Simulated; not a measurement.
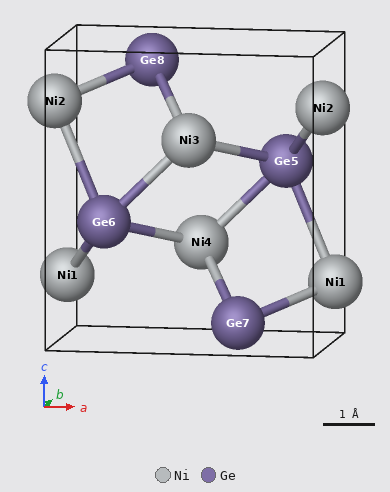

Fig. 1: The structure (ball-and-stick view of the cell of the calculation, seen slightly off an axis; atoms are numbered from 1 in the order of the input). An atom can appear more than once, as a periodic image.

# NiGe: one change and its effect

System: NiGe (Pnma, 8 atoms in the cell).
Method of run A: DFT PBE, scalar-relativistic, plane waves, PAW, no spin polarisation.

The structure derives from an entry of the Crystallography Open Database. Text and figures count atoms from 1; the logs count them from 0 in places.

### The input, run A
```yaml
crystal:
  lattice:
    - [5.396657528, 0.0, 0.0]
    - [0.0, 3.4808800805, 0.0]
    - [0.0, 0.0, 6.0214646107]
  atoms:
    - { symbol: Ni, position: [0.9942832188, 0.75, 0.1901826734] }
    - { symbol: Ni, position: [0.0057167812, 0.25, 0.8098173266] }
    - { symbol: Ni, position: [0.5057167812, 0.25, 0.6901826734] }
    - { symbol: Ni, position: [0.4942832188, 0.75, 0.3098173266] }
    - { symbol: Ge, position: [0.8103268991, 0.75, 0.5874320982] }
    - { symbol: Ge, position: [0.1896731009, 0.25, 0.4125679018] }
    - { symbol: Ge, position: [0.6896731009, 0.25, 0.0874320982] }
    - { symbol: Ge, position: [0.3103268991, 0.75, 0.9125679018] }
basis:
  ecutwfc: 420
kpoints:
  mp_grid: { grid: [8, 12, 8] }
hamiltonian:
  xc: pbe
scf:
  occupations: { method: gaussian, width: 0.15 }
output:
  forces: true
  stress: true
  eigenvalues: true
```

Launched with:
```bash
dft run input.yaml --threads 2 --pin off --max-ram 5120MiB --backend cpu --events-out ev --progress --plain --runs-dir out
```

Hardware: 2 threads of AMD EPYC (Zen 3), 189 GiB of memory available, shared host.

### Output, shortened to warnings, some set-up lines, iterations and results (run A)
```
Basis set: ecut = 420 eV, 2201 PW (Γ), exchange–correlation on 80×48×90 points (8 copies of the dense FFT grid, shifted against one another)
Symmetry: 8 space group operations
k-points: 175 of 768
Initial density: superposition of atomic densities (neutral atoms: chi_scale 0, normalization atom), corrected by the library's trained network
[...]
SCF iter   1: F=—  HF=-40541.199906 eV  |F-HF|=—  |Δ(HF+E_count)|=         —  Δρ=3.22e-3  dr2=2.73e-3  ethr=1.77e-3  ⟨swp⟩=5.4  Hψ=42697  notcnv=0  defer=141
SCF iter   2: F=—  HF=-40541.199702 eV  |F-HF|=—  |Δ(HF+E_count)|=   2.03e-4  Δρ=1.60e-3  dr2=9.27e-4  ethr=2.13e-6  ⟨swp⟩=2.0  Hψ=26031  notcnv=0  defer=142
SCF iter   3: F=—  HF=-40541.199851 eV  |F-HF|=—  |Δ(HF+E_count)|=   1.48e-4  Δρ=4.39e-4  dr2=1.69e-4  ethr=7.24e-7  ⟨swp⟩=2.0  Hψ=17065  notcnv=0  defer=142
SCF iter   4: F=—  HF=-40541.199834 eV  |F-HF|=—  |Δ(HF+E_count)|=   1.65e-5  Δρ=1.31e-4  dr2=2.27e-5  ethr=1.32e-7  ⟨swp⟩=2.7  Hψ=20347  notcnv=0  defer=142
SCF iter   5: F=—  HF=-40541.199901 eV  |F-HF|=—  |Δ(HF+E_count)|=   6.69e-5  Δρ=3.99e-5  dr2=2.53e-6  ethr=1.77e-8  ⟨swp⟩=2.3  Hψ=19122  notcnv=0  defer=142
SCF iter   6: F=—  HF=-40541.199901 eV  |F-HF|=—  |Δ(HF+E_count)|=   2.42e-7  Δρ=1.49e-5  dr2=2.01e-7  ethr=1.98e-9  ⟨swp⟩=2.0  Hψ=21020  notcnv=0  defer=142
SCF iter   7: F=-40541.199901 eV  HF=-40541.199901 eV  |F-HF|=2.43e-8  |Δ(HF+E_count)|=   1.36e-7  Δρ=1.08e-5  dr2=7.83e-8  ethr=7.81e-11  ⟨swp⟩=8.6  Hψ=56363  notcnv=0
SCF 1 converged in 7 iterations: F = -40541.199901 eV  dr2 = 7.83e-8
SCF converged after 7 iterations
Free energy (F): -40541.199901 eV
Harris-Foulkes:  -40541.199901 eV  (|F-HF|=2.43e-8)
Internal energy: -40541.168802 eV  (E = F + TS)
E sigma→0 (E₀):  -40541.184351 eV
Entropy (-TS):   -0.031099 eV (-3.887 meV/atom)
Fermi energy:    14.491130 eV
--- Per-component energies (eV) ---
  E_band       = -1685.704705
  E_kinetic    = 1581.758793
  E_local      = -23943.682330  (includes V_loc(G=0)·N_el)
  E_nonlocal   = 4226.258790
  E_hartree    = 10261.066118
  E_xc         = -642.286667
  E_vxc        = -697.170278  (∫ρ·V_xc dr)
  E_paw        = -14610.530245  (= ΣΔE_a)
  E_vpaw       = -3375.032711  (= ΣTr[D̂ρ^β])
  E_aug_tail   = 0.003286  (compensation charges beyond the density's cutoff)
  E_ewald      = -17413.756548
  E_smearing   = -0.031099  (= −TS)
  E_closure    = 0.000000  (closes the sum)
  Σ components = -40541.199901   (vs F -40541.199901, Δ=0.00e0)
--- Forces (eV/Å), atoms counted from 1 ---
  atom   1  Ni     0.09187742     0.00000000     0.08409422
  atom   2  Ni    -0.09187742     0.00000000    -0.08409422
  atom   3  Ni    -0.09187742     0.00000000     0.08409422
  atom   4  Ni     0.09187742     0.00000000    -0.08409422
  atom   5  Ge    -0.07279866     0.00000000    -0.10261573
  atom   6  Ge     0.07279866     0.00000000     0.10261573
  atom   7  Ge     0.07279866     0.00000000    -0.10261573
  atom   8  Ge    -0.07279866     0.00000000     0.10261573
  max |Σ_I F_I| component: 1.39e-17 eV/Å
--- Stress (GPa, compression-positive) ---
       -2.916135       0.000000       0.000000
        0.000000      -2.498359       0.000000
        0.000000       0.000000      -5.873443
  P = ⅓ Tr σ = -3.7626 GPa (-37.626 kbar)
```

Run B used a changed input.

### The two runs side by side

```tsv
quantity	run A	run B
outcome	converged	converged
free energy per atom (eV)	−5067.6500	−5067.6420
energy per atom, smearing taken to zero (eV)	−5067.6480	−5067.6403
gap on the mesh (eV)	0.00	0.00
pressure (GPa)	−3.76	6.34
volume per atom (Å³)	14.14	13.18
largest force (eV/Å)	0.126	0.238
SCF iterations	7	6
irreducible k-points	175	175
plane waves at Γ	2201	2059
wall time (shared host)	81 s	71 s
```

Which change of the input explains these differences?

The change (lines with − go, lines with + come):
```diff
-    - [0.0, 0.0, 6.0214646107]
+    - [0.0, 0.0, 5.6122388604]
```

With the same functional and potentials, run B lies 7.9 meV per atom higher. The pressure goes from −3.76 to 6.34 GPa. The largest force goes from 0.126 to 0.238 eV/Å. The volume per atom goes from 14.14 to 13.18 Å³. The SCF takes 6 iterations against 7. The plane waves at Γ go from 2201 to 2059.

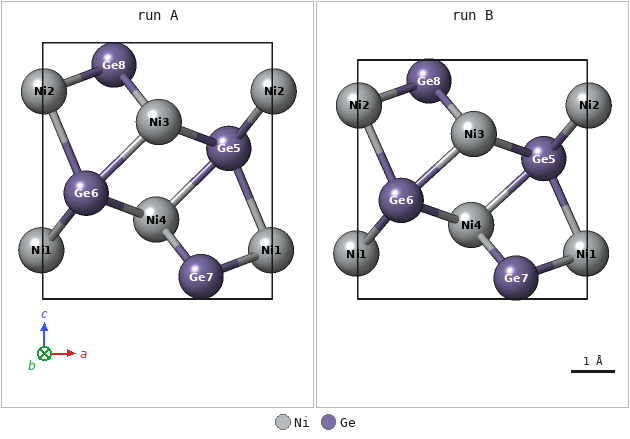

Fig. 2: The two input geometries at one scale (ball-and-stick view of the cell of the calculation, along the b axis). No atom moves by more than 0.005 Å relative to the cell. The drawn cell changes as follows: a stays at 5.397 Å, b stays at 3.481 Å, c 6.021 → 5.612 Å (−6.8 %); the volume changes by −6.8 %. Among the contacts that change: Ni1–Ge5 2.590 → 2.440 Å, Ni1–Ge8 2.388 → 2.310 Å, Ni1–Ge6 2.436 → 2.387 Å, Ni1–Ge7 2.473 → 2.463 Å.

### Output, shortened to warnings, some set-up lines, iterations and results (run B)
```
Basis set: ecut = 420 eV, 2059 PW (Γ), exchange–correlation on 80×48×80 points (8 copies of the dense FFT grid, shifted against one another)
Symmetry: 8 space group operations
k-points: 175 of 768
Initial density: superposition of atomic densities (neutral atoms: chi_scale 0, normalization atom), corrected by the library's trained network
[...]
SCF iter   1: F=—  HF=-40541.136245 eV  |F-HF|=—  |Δ(HF+E_count)|=         —  Δρ=2.51e-3  dr2=1.94e-3  ethr=1.77e-3  ⟨swp⟩=5.2  Hψ=42845  notcnv=0  defer=161
SCF iter   2: F=—  HF=-40541.136144 eV  |F-HF|=—  |Δ(HF+E_count)|=   1.01e-4  Δρ=1.38e-3  dr2=7.21e-4  ethr=1.52e-6  ⟨swp⟩=2.0  Hψ=25685  notcnv=0  defer=162
SCF iter   3: F=—  HF=-40541.136426 eV  |F-HF|=—  |Δ(HF+E_count)|=   2.82e-4  Δρ=5.52e-4  dr2=2.38e-4  ethr=5.63e-7  ⟨swp⟩=2.0  Hψ=17462  notcnv=0  defer=162
SCF iter   4: F=—  HF=-40541.136399 eV  |F-HF|=—  |Δ(HF+E_count)|=   2.65e-5  Δρ=1.74e-4  dr2=3.14e-5  ethr=1.86e-7  ⟨swp⟩=2.3  Hψ=14986  notcnv=0  defer=162
SCF iter   5: F=—  HF=-40541.136393 eV  |F-HF|=—  |Δ(HF+E_count)|=   5.81e-6  Δρ=2.91e-5  dr2=1.04e-6  ethr=2.45e-8  ⟨swp⟩=2.2  Hψ=16624  notcnv=0  defer=162
SCF iter   6: F=-40541.136393 eV  HF=-40541.136393 eV  |F-HF|=7.11e-8  |Δ(HF+E_count)|=   6.74e-8  Δρ=1.04e-5  dr2=7.53e-8  ethr=7.81e-11  ⟨swp⟩=8.3  Hψ=64061  notcnv=0
SCF 1 converged in 6 iterations: F = -40541.136393 eV  dr2 = 7.53e-8
SCF converged after 6 iterations
Free energy (F): -40541.136393 eV
Harris-Foulkes:  -40541.136393 eV  (|F-HF|=7.11e-8)
Internal energy: -40541.108258 eV  (E = F + TS)
E sigma→0 (E₀):  -40541.122325 eV
Entropy (-TS):   -0.028135 eV (-3.517 meV/atom)
Fermi energy:    15.844921 eV
--- Per-component energies (eV) ---
  E_band       = -1530.998935
  E_kinetic    = 1592.166528
  E_local      = -23260.220461  (includes V_loc(G=0)·N_el)
  E_nonlocal   = 4225.041244
  E_hartree    = 9994.038392
  E_xc         = -647.498597
  E_vxc        = -704.253013  (∫ρ·V_xc dr)
  E_paw        = -14608.920871  (= ΣΔE_a)
  E_vpaw       = -3371.817461  (= ΣTr[D̂ρ^β])
  E_aug_tail   = 0.003517  (compensation charges beyond the density's cutoff)
  E_ewald      = -17835.718010
  E_smearing   = -0.028135  (= −TS)
  E_closure    = 0.000000  (closes the sum)
  Σ components = -40541.136393   (vs F -40541.136393, Δ=0.00e0)
--- Forces (eV/Å), atoms counted from 1 ---
  atom   1  Ni    -0.13757266     0.00000000    -0.13130049
  atom   2  Ni     0.13757266    -0.00000000     0.13130049
  atom   3  Ni     0.13757266     0.00000000    -0.13130049
  atom   4  Ni    -0.13757266    -0.00000000     0.13130049
  atom   5  Ge     0.06973319     0.00000000     0.22801326
  atom   6  Ge    -0.06973319    -0.00000000    -0.22801326
  atom   7  Ge    -0.06973319    -0.00000000     0.22801326
  atom   8  Ge     0.06973319     0.00000000    -0.22801326
  max |Σ_I F_I| component: 2.78e-17 eV/Å
--- Stress (GPa, compression-positive) ---
        4.908769       0.000000      -0.000000
        0.000000       4.405036      -0.000000
       -0.000000      -0.000000       9.711678
  P = ⅓ Tr σ = 6.3418 GPa (63.418 kbar)
```

For both runs: The run has no spin polarisation, so a magnetic state may lie lower.
